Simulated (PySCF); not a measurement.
**Run report: Sn2Ir, density-of-states run (part 1 of 2)**

The run: density-of-states run of Sn2Ir (Fm-3m, 3 atoms in the cell). Method and program: Kohn-Sham DFT of a periodic cell in Gaussian orbitals, PBEsol, DZVP-MOLOPT-SR/GTH-PBE, no spin polarisation (PySCF 2.14.0).

The structure derives from an entry of the Crystallography Open Database.

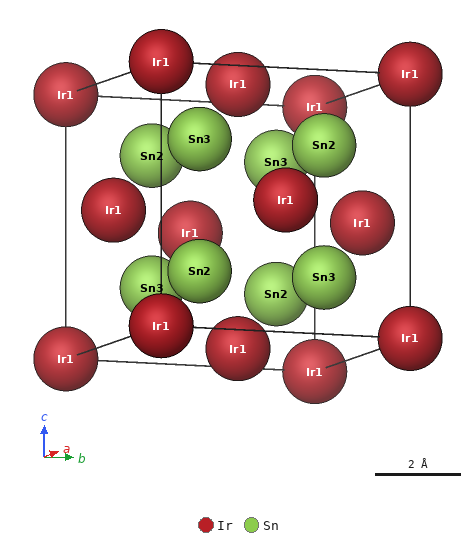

**Figure 1.** The structure as given in the input (spheres-only view of the cell 4 times as large as that of the calculation, set on its symmetry axes, seen at an oblique angle; atoms are numbered from 1 in the order of the input). An atom can appear more than once, as a periodic image.

The input
```python
import json
import numpy as np
from pyscf.pbc import gto, scf, dft, df

cell = gto.Cell()
cell.basis = {'Ir': 'DZVP-MOLOPT-SR-GTH-q17', 'Sn': 'DZVP-MOLOPT-SR-GTH-q4'}
cell.pseudo = {'Ir': 'GTH-PBE-q17', 'Sn': 'GTH-PBE-q4'}
cell.fromfile('Sn2Ir.xyz')
cell.ke_cutoff = 101  # hartree
cell.exp_to_discard = 0.02
cell.precision = 1e-08
cell.space_group_symmetry = True
cell.symmorphic = False
cell.max_memory = 5880  # MB
cell.verbose = 4
cell.build()

res = {}
kpts = cell.make_kpts([8, 8, 8], space_group_symmetry=True, time_reversal_symmetry=True)
cell.space_group_symmetry = False  # the mesh holds the operations; no search on the supercells of the integral code
mf = dft.KRKS(cell, kpts, xc='pbesol')
mf = mf.multigrid_numint()
mf = mf.smearing(sigma=0.00183747, method='fermi')  # hartree
mf.conv_tol = 1e-07
mf.max_cycle = 60

mf.kernel()
res.update(converged=bool(mf.converged), e_tot=mf.e_tot, nelec=cell.nelectron, nao=cell.nao, mesh=list(map(int, cell.mesh)), a=cell.lattice_vectors().tolist(), coords=cell.atom_coords().tolist(),
           mo_energy=[np.real(x).tolist() for x in mf.mo_energy], mo_occ=[np.real(x).tolist() for x in mf.mo_occ])
res.update(e_free=mf.e_free, e_zero=mf.e_zero)
res.update(kpts=kpts.kpts_scaled_ibz.tolist(), weights=kpts.weights_ibz.tolist())
res['parts'] = {k: float(np.real(v)) for k, v in mf.scf_summary.items() if np.isscalar(v)}
json.dump(res, open('results.json', 'w'))
if not mf.converged:
    raise SystemExit('SCF not converged')

print('levels (eV)')
for i, kp in enumerate(res['kpts'][:40]):
    print('k %7.4f %7.4f %7.4f  ' % tuple(kp), ' '.join('%.3f' % (x * 27.211386) for x in res['mo_energy'][i][:18]))

mf = mf.to_khf()  # unfold to the whole mesh
kpts = mf.kpts
# Mulliken populations
dm, s = np.asarray(mf.make_rdm1()), np.asarray(mf.get_ovlp())
sites = cell.aoslice_by_atom()[:, 2:]
tot = np.einsum('kij,kji->i', dm, s).real / len(kpts)
res['mulliken'] = [cell.atom_charge(i) - tot[a0:a1].sum() for i, (a0, a1) in enumerate(sites)]
print('Mulliken charges', np.round(res['mulliken'], 5))

# density of states, Gaussians of 0.15 eV
e = np.asarray(mf.mo_energy).real.reshape(1, -1) * 27.211386
ef = mf.get_fermi()
ef = np.max(ef) * 27.211386
x = np.arange(-15, 10.01, 0.1) + round(ef, 1)
dos = np.exp(-((x[:, None, None] - e) / 0.15) ** 2 / 2).sum(-1).T / (0.15 * np.sqrt(2 * np.pi) * len(kpts)) * 2
res.update(dos_e=x.tolist(), dos=dos.tolist())
for a, b in zip(x[::5], dos.T[::5]):
    print('%8.2f' % a, ' '.join('%9.4f' % y for y in b))

# density on a uniform mesh
grids = dft.gen_grid.UniformGrids(cell)
grids.mesh = [25, 25, 25]
grids.build()
ni = dft.numint.KNumInt()
rho = [ni.get_rho(cell, x, grids, kpts) for x in [dm]]
np.save('rho.npy', np.reshape(rho, (-1, *grids.mesh)))
res['done'] = True
json.dump(res, open('results.json', 'w'))
```

File Sn2Ir.xyz
```
3
Lattice="0.0000000000 3.1690000000 3.1690000000 3.1690000000 0.0000000000 3.1690000000 3.1690000000 3.1690000000 0.0000000000" Properties=species:S:1:pos:R:3 pbc="T T T"
Ir     0.0000000000      0.0000000000      0.0000000000
Sn     4.7535000000      4.7535000000      4.7535000000
Sn     1.5845000000      1.5845000000      1.5845000000
```

Machine: 4 threads of Intel Xeon @ 2.90GHz (Ice Lake), 128 GiB of memory available, shared host.

Launched with:
```bash
OMP_NUM_THREADS=4 python -u run.py > log
```

The program's output
```
UserWarning: Electron number 25 and spin 0 are not consistent in cell

  warnings.warn('Electron number %d and spin %d are not consistent '
Discarded 0 diffused primitive functions, 0 contracted functions
time reversal: False
k-points in IBZ                         weights
  0:  0.000000,  0.000000,  0.000000    1/512
  1:  0.500000,  0.500000,  0.000000    3/512
  2:  0.500000,  0.500000,  0.500000    4/512
  3:  0.625000,  0.625000,  0.000000    6/512
  4:  0.625000,  0.625000,  0.625000    8/512
  5:  0.750000,  0.375000,  0.375000    12/512
  6:  0.750000,  0.500000,  0.250000    6/512
  7:  0.750000,  0.750000,  0.000000    6/512
  8:  0.750000,  0.750000,  0.250000    24/512
  9:  0.750000,  0.750000,  0.375000    24/512
 10:  0.750000,  0.750000,  0.500000    12/512
 11:  0.750000,  0.750000,  0.750000    8/512
 12:  0.875000,  0.500000,  0.375000    12/512
 13:  0.875000,  0.500000,  0.500000    24/512
 14:  0.875000,  0.625000,  0.250000    24/512
 15:  0.875000,  0.625000,  0.375000    48/512
 16:  0.875000,  0.625000,  0.500000    24/512
 17:  0.875000,  0.625000,  0.625000    24/512
 18:  0.875000,  0.750000,  0.375000    24/512
 19:  0.875000,  0.750000,  0.500000    48/512
 20:  0.875000,  0.750000,  0.625000    24/512
 21:  0.875000,  0.875000,  0.000000    6/512
 22:  0.875000,  0.875000,  0.125000    24/512
 23:  0.875000,  0.875000,  0.250000    24/512
 24:  0.875000,  0.875000,  0.375000    24/512
 25:  0.875000,  0.875000,  0.500000    24/512
 26:  0.875000,  0.875000,  0.625000    24/512
 27:  0.875000,  0.875000,  0.750000    12/512
 28:  0.875000,  0.875000,  0.875000    8/512

******** <class 'pyscf.pbc.scf.smearing.SmearingKsymAdaptedKRKS'> ********
method = SmearingKsymAdaptedKRKS
initial guess = minao
damping factor = 0
level_shift factor = 0
DIIS = <class 'pyscf.scf.diis.CDIIS'>
diis_start_cycle = 1
diis_space = 8
diis_damp = 0
SCF conv_tol = 1e-07
SCF conv_tol_grad = None
SCF max_cycles = 60
direct_scf = True
direct_scf_tol = 1e-13

******** PBC SCF flags ********
N kpts (BZ) = 512
N kpts (IBZ) = 29
Exchange divergence treatment (exxdiv) = ewald
    madelung (= occupied orbital energy shift) = 0.047850357463563434
    Total energy shift due to Ewald probe charge = -1/2 * Nelec*madelung = -0.598129468295
DF object = <pyscf.pbc.df.fft.FFTDF object>
XC functionals = pbesol
small_rho_cutoff = 0
Uniform grid, mesh = [41 41 41]
Set gradient conv threshold to 0.000316228
nelec by numeric integration = 25.00000000000005
init E= -112.227978427092
    sigma = 0.00183747  Optimized mu = 0.478829548924  entropy = 0.456154994237
nelec by numeric integration = 24.99999999999865
    Total E(T) = -111.290433769909  Free energy = -111.291271941026  E0 = -111.290852855468
cycle= 1 E= -111.290433769909  delta_E= 0.938  |g|= 8.63  |ddm|= 30.3
    sigma = 0.00183747  Optimized mu = 0.331544173338  entropy = 0.174464113418
nelec by numeric integration = 24.99999999999992
    Total E(T) = -108.579421280938  Free energy = -108.579741853512  E0 = -108.579581567225
cycle= 2 E= -108.579421280938  delta_E= 2.71  |g|= 16.2  |ddm|= 56.2
    sigma = 0.00183747  Optimized mu = 0.40222958606  entropy = 0.239532455731
nelec by numeric integration = 25.00000000003284
    Total E(T) = -112.287548608243  Free energy = -112.287988741944  E0 = -112.287768675094
cycle= 3 E= -112.287548608243  delta_E= -3.71  |g|= 2.14  |ddm|= 49.1
    sigma = 0.00183747  Optimized mu = 0.414320327823  entropy = 0.343573222555
nelec by numeric integration = 25.0000000000242
    Total E(T) = -112.355888387151  Free energy = -112.35651969264  E0 = -112.356204039895
cycle= 4 E= -112.355888387151  delta_E= -0.0683  |g|= 0.122  |ddm|=    5
    sigma = 0.00183747  Optimized mu = 0.412537579838  entropy = 0.338708463731
nelec by numeric integration = 25.000000000025203
    Total E(T) = -112.356020751932  Free energy = -112.356643118573  E0 = -112.356331935252
cycle= 5 E= -112.356020751932  delta_E= -0.000132  |g|=  0.1  |ddm|= 0.771
    sigma = 0.00183747  Optimized mu = 0.413033446067  entropy = 0.340984226748
nelec by numeric integration = 25.00000000002498
    Total E(T) = -112.356164797311  Free energy = -112.356791345598  E0 = -112.356478071454
cycle= 6 E= -112.356164797311  delta_E= -0.000144  |g|= 0.0107  |ddm|= 0.225
    sigma = 0.00183747  Optimized mu = 0.413125954265  entropy = 0.341101415681
nelec by numeric integration = 25.000000000024965
    Total E(T) = -112.356166310453  Free energy = -112.356793074071  E0 = -112.356479692262
cycle= 7 E= -112.356166310453  delta_E= -1.51e-06  |g|= 9.76e-05  |ddm|= 0.024
    sigma = 0.00183747  Optimized mu = 0.413122610599  entropy = 0.34111122225
nelec by numeric integration = 25.00000000002497
    Total E(T) = -112.356166292643  Free energy = -112.356793074281  E0 = -112.356479683462
cycle= 8 E= -112.356166292643  delta_E= 1.78e-08  |g|= 1.89e-06  |ddm|= 0.000697
    sigma = 0.00183747  Optimized mu = 0.413122665863  entropy = 0.341111383174
nelec by numeric integration = 25.000000000024983
    Total E(T) = -112.356166292346  Free energy = -112.356793074279  E0 = -112.356479683313
Extra cycle  E= -112.356166292346  delta_E= 2.97e-10  |g|= 7.28e-06  |ddm|= 2.15e-05
converged SCF energy = -112.356166292346
levels (eV)
k  0.0000  0.0000  0.0000   -79.942 -38.226 -38.226 -38.226 -0.333 6.820 6.820 6.820 9.089 9.089 9.104 14.934 14.934 14.934 15.339 15.339 15.339 15.988
k  0.5000  0.5000  0.0000   -79.941 -38.234 -38.230 -38.230 2.991 4.296 4.737 8.251 8.251 8.796 8.796 9.003 9.380 12.695 14.530 19.789 19.789 19.853
k  0.5000  0.5000  0.5000   -79.941 -38.234 -38.228 -38.228 2.031 3.038 7.410 7.410 8.346 9.230 9.230 11.106 11.106 12.634 13.990 15.454 15.454 21.183
k  0.6250  0.6250  0.0000   -79.941 -38.233 -38.229 -38.229 1.900 4.503 6.146 7.657 7.657 9.324 9.336 9.733 9.733 12.441 14.572 18.509 18.713 18.713
k  0.6250  0.6250  0.6250   -79.941 -38.233 -38.228 -38.228 1.278 3.874 7.349 7.349 8.846 9.043 9.043 11.635 11.635 12.343 14.114 15.471 15.471 19.001
k  0.7500  0.3750  0.3750   -79.941 -38.232 -38.231 -38.229 3.266 3.479 5.347 7.270 8.152 8.547 9.097 9.766 10.113 13.226 15.984 17.193 17.336 20.029
k  0.7500  0.5000  0.2500   -79.941 -38.232 -38.232 -38.230 3.511 3.511 5.447 6.264 8.742 8.742 8.807 9.294 10.515 14.730 14.730 16.875 17.344 18.746
k  0.7500  0.7500  0.0000   -79.941 -38.230 -38.228 -38.228 0.678 5.121 7.157 7.157 7.916 9.232 10.585 11.234 11.234 11.556 14.805 16.619 17.171 17.171
k  0.7500  0.7500  0.2500   -79.941 -38.233 -38.230 -38.229 2.269 3.759 6.478 7.418 7.657 8.910 9.130 10.242 10.323 13.029 16.161 16.479 16.883 17.842
k  0.7500  0.7500  0.3750   -79.941 -38.232 -38.230 -38.228 2.553 3.433 6.283 7.455 7.894 8.585 9.325 9.892 10.820 13.371 15.482 16.353 17.526 18.719
k  0.7500  0.7500  0.5000   -79.941 -38.232 -38.230 -38.228 1.603 4.107 6.595 7.866 8.166 8.319 9.389 10.070 11.728 13.712 14.113 15.895 17.477 18.402
k  0.7500  0.7500  0.7500   -79.941 -38.230 -38.227 -38.227 0.410 5.025 7.147 7.147 8.930 8.930 10.185 11.487 12.728 12.728 14.605 15.522 15.522 17.657
k  0.8750  0.5000  0.3750   -79.941 -38.233 -38.230 -38.230 3.127 4.020 4.984 7.148 8.475 8.801 8.802 9.280 10.046 13.175 15.136 17.260 19.041 20.309
k  0.8750  0.5000  0.5000   -79.941 -38.233 -38.230 -38.229 2.674 4.169 5.339 7.642 7.974 8.861 9.003 9.618 9.690 12.844 14.864 18.381 18.450 19.586
k  0.8750  0.6250  0.2500   -79.941 -38.232 -38.231 -38.229 2.669 3.664 6.127 6.786 8.273 8.472 9.402 9.545 10.751 14.120 14.706 17.130 17.468 18.493
k  0.8750  0.6250  0.3750   -79.941 -38.232 -38.231 -38.229 2.979 3.624 5.781 6.737 8.234 8.823 8.997 9.586 10.455 13.655 15.675 16.279 18.178 18.929
k  0.8750  0.6250  0.5000   -79.941 -38.232 -38.230 -38.229 2.099 4.202 6.313 7.130 7.901 8.800 9.372 9.640 10.513 13.016 15.176 16.570 17.962 19.185
k  0.8750  0.6250  0.6250   -79.941 -38.232 -38.229 -38.228 1.349 4.559 7.077 7.394 7.509 9.283 9.283 10.480 10.741 12.413 15.027 17.085 17.349 17.376
k  0.8750  0.7500  0.3750   -79.941 -38.233 -38.230 -38.228 2.563 3.247 6.827 7.031 7.897 8.981 9.065 10.079 10.762 13.516 14.808 16.925 17.157 18.423
k  0.8750  0.7500  0.5000   -79.941 -38.232 -38.229 -38.228 1.775 3.977 6.846 7.441 7.852 8.720 9.339 10.113 11.207 13.337 14.797 16.567 16.678 17.844
k  0.8750  0.7500  0.6250   -79.941 -38.231 -38.228 -38.228 0.913 4.735 6.962 7.441 8.115 9.222 9.521 10.683 11.899 12.537 15.017 16.062 16.170 17.516
k  0.8750  0.8750  0.0000   -79.941 -38.227 -38.227 -38.227 -0.082 6.083 6.897 6.897 8.827 9.130 10.096 13.023 13.067 13.067 15.434 15.610 16.084 16.084
k  0.8750  0.8750  0.1250   -79.941 -38.229 -38.227 -38.227 0.356 5.289 7.054 7.091 8.544 9.140 10.605 11.255 12.086 12.677 15.309 15.831 16.170 16.262
k  0.8750  0.8750  0.2500   -79.941 -38.232 -38.228 -38.228 1.134 4.281 7.265 7.285 8.379 9.124 9.204 11.214 11.411 12.542 15.199 15.860 16.092 16.822
k  0.8750  0.8750  0.3750   -79.941 -38.233 -38.228 -38.228 2.069 3.265 7.205 7.470 8.004 9.044 9.202 10.750 10.848 12.859 14.867 15.840 16.048 18.555
k  0.8750  0.8750  0.5000   -79.941 -38.233 -38.229 -38.228 1.770 3.571 7.069 7.567 8.247 8.813 9.286 10.509 11.450 12.980 14.402 15.634 16.415 18.834
k  0.8750  0.8750  0.6250   -79.941 -38.231 -38.228 -38.227 0.838 4.601 6.973 7.439 8.615 9.139 9.408 10.914 12.564 12.692 14.209 15.504 16.723 17.437
```

The PySCF run behind this (3 atoms in its input) took 13 min on 4 threads of Intel Xeon Platinum 8375C (Ice Lake). The machine was shared with other jobs, which can slow a run.
